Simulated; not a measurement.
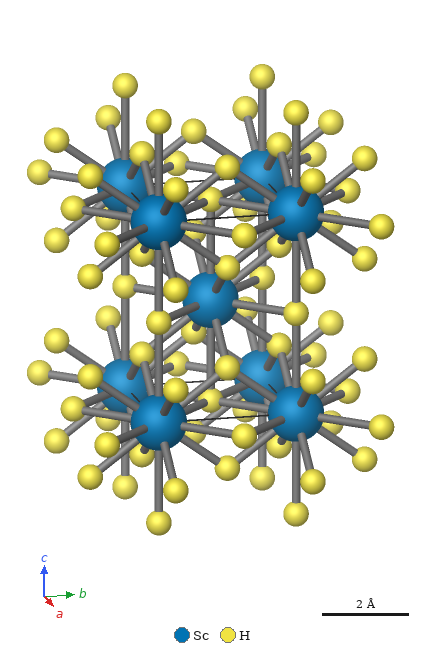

Reference structure: a symmetric starting cell of ScH3. Style: ball-and-stick. Shown: the conventional cell (2 times the calculation's cell), slightly off an axis. Lengths and directions refer to the drawn axes.

Level of theory: DFT PBE, scalar-relativistic, plane waves, PAW. Set-up: plane-wave cutoff 420 eV; k-point mesh 18 × 18 × 18; occupations gaussian; smearing width 0.1 eV; no spin polarisation.

Now this is done to it. The cell is strained by +10.7 % along c and +1.7 % across it (volume +14.4 %), the atoms keeping their fractional coordinates. No relaxation follows. The starting cell wasn't computed here and needn't be at equilibrium, so pressure and forces aren't due to the change alone.

Input
```yaml
crystal:
  lattice:
    - [-1.6884445078, 1.6884445078, 2.7044820022]
    - [1.6884445078, -1.6884445078, 2.7044820022]
    - [1.6884445078, 1.6884445078, -2.7044820022]
  atoms:
    - { symbol: Sc, position: [0.0, 0.0, 0.0] }
    - { symbol: H, position: [0.75, 0.25, 0.5] }
    - { symbol: H, position: [0.25, 0.75, 0.5] }
    - { symbol: H, position: [0.5, 0.5, 0.0] }
basis:
  ecutwfc: 420
kpoints:
  mp_grid: { grid: [18, 18, 18] }
hamiltonian:
  xc: pbe
scf:
  occupations: { method: gaussian, width: 0.1 }
output:
  forces: true
  stress: true
  eigenvalues: true
  populations: true
```

Command:
```bash
dft run input.yaml --threads 1 --pin off --max-ram 1331MiB --backend cpu --events-out ev --progress --plain --runs-dir out
```

Question: Predict the response.

Answer: The pressure is −11.2 GPa (not all of it need come from the change, since the unchanged cell can be under pressure at this level too). The principal stresses (compression positive) are −11.9 GPa along c and −10.8 GPa across it. All forces vanish by symmetry. Near-neighbour distances before and after: H–Sc 2.444 → 2.704 Å, H–Sc 2.062 → 2.163 Å, H–Sc 2.349 → 2.388 Å. The space group stays I4/mmm (No. 139).

Drawn alike, the variant:

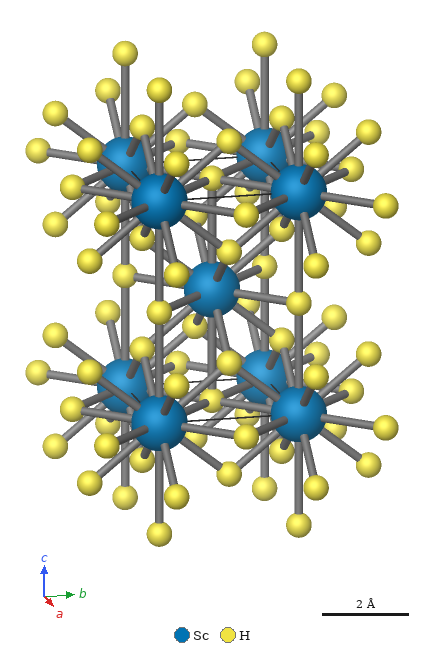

Run time: the PBE single point behind this (4 atoms in its input) took 5.6 s on one thread (processor not recorded). The program was a development build.
